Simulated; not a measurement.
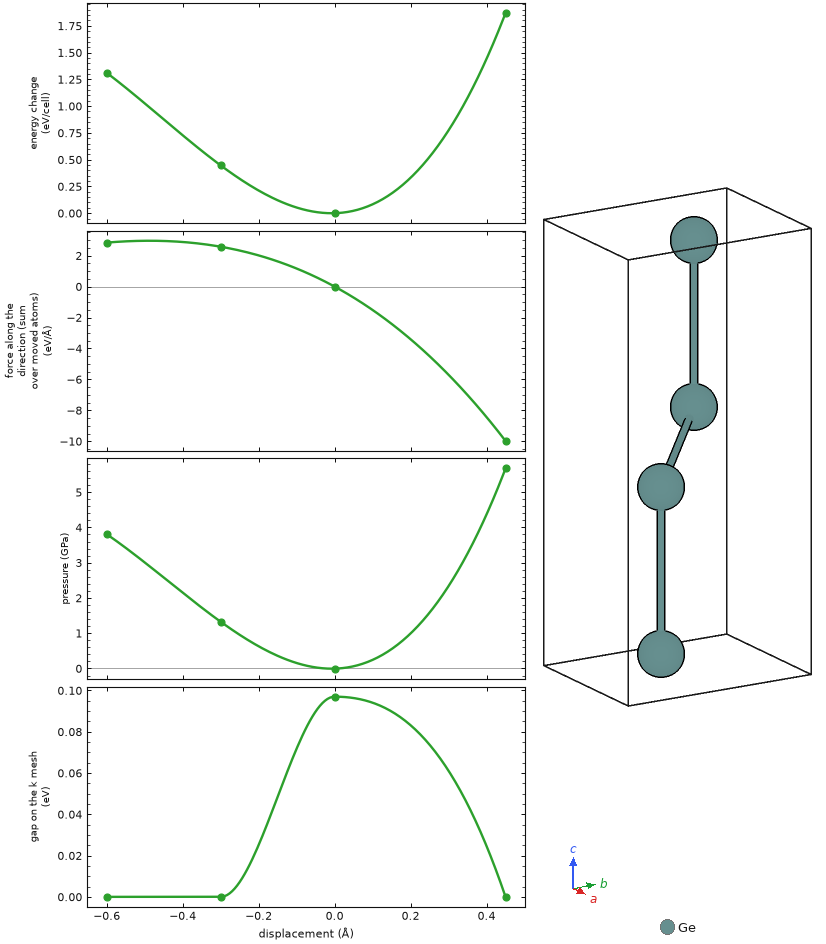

The picture above shows the energy change, force along the direction (sum over moved atoms), pressure and gap on the k mesh against displacement for Ge, space group P6_3/mmc (No. 194). The cell is drawn beside the plot.

Starting cell:
```xyz
4
Lattice="3.9956 0.0000 0.0000 -1.9978 3.4603 0.0000 0.0000 0.0000 6.6027" Properties=species:S:1:pos:R:3 pbc="T T T"
Ge    1.9978    1.1534    0.4158
Ge    0.0000    2.3069    3.7172
Ge    1.9978    1.1534    2.8855
Ge    0.0000    2.3069    6.1869
```

How it was computed, with an electronic-structure code: one atom of a crystal moved along a line, all else fixed, by plane-wave density functional theory with PAW datasets, free energies less that of the undisturbed cell, pressure positive in compression; scalar-relativistic. Level: r2SCAN, no spin polarisation.

```json
{"setting": "wave cutoff", "value": "500 eV"}
{"setting": "k mesh", "value": "12×12×6"}
{"setting": "occupations", "value": "Gaussian"}
{"setting": "smearing width", "value": "0.03 eV"}
{"setting": "k shift", "value": "(0, 0, 0) (mesh steps)"}
{"setting": "start", "value": "relaxed"}
{"setting": "moved atom", "value": "1"}
{"setting": "direction", "value": "(0, 0, 1) (Cartesian unit vector)"}
```

### Is the starting structure at a minimum along this coordinate?

Yes: the energy rises on both sides of the starting structure, which is therefore a minimum along this path.

### What does the force along the direction (sum over moved atoms) do across the range?

It falls from 2.8 eV/Å at displacement −0.60 Å to −10.0 eV/Å at 0.45 Å, and changes sign near 0.00 Å.

### Read off the course of the pressure.

It goes from 3.808 GPa at displacement −0.60 Å to 5.672 GPa at 0.45 Å, not monotonically, with a low of −0.005 GPa at 0.00 Å.

Keep in mind: narrow smearing for a metal.

Cost: 4 of the runs behind this (r2SCAN single point; inputs of 4 atoms) needed 38 to 75 s of wall time each, on one thread of Arm Neoverse V1. Launch command: `dft run input.yaml --threads 1 --pin off --max-ram 2560MiB --backend cpu --events-out ev --progress --plain --runs-dir out`. The hosts were shared, and the program was a development build.
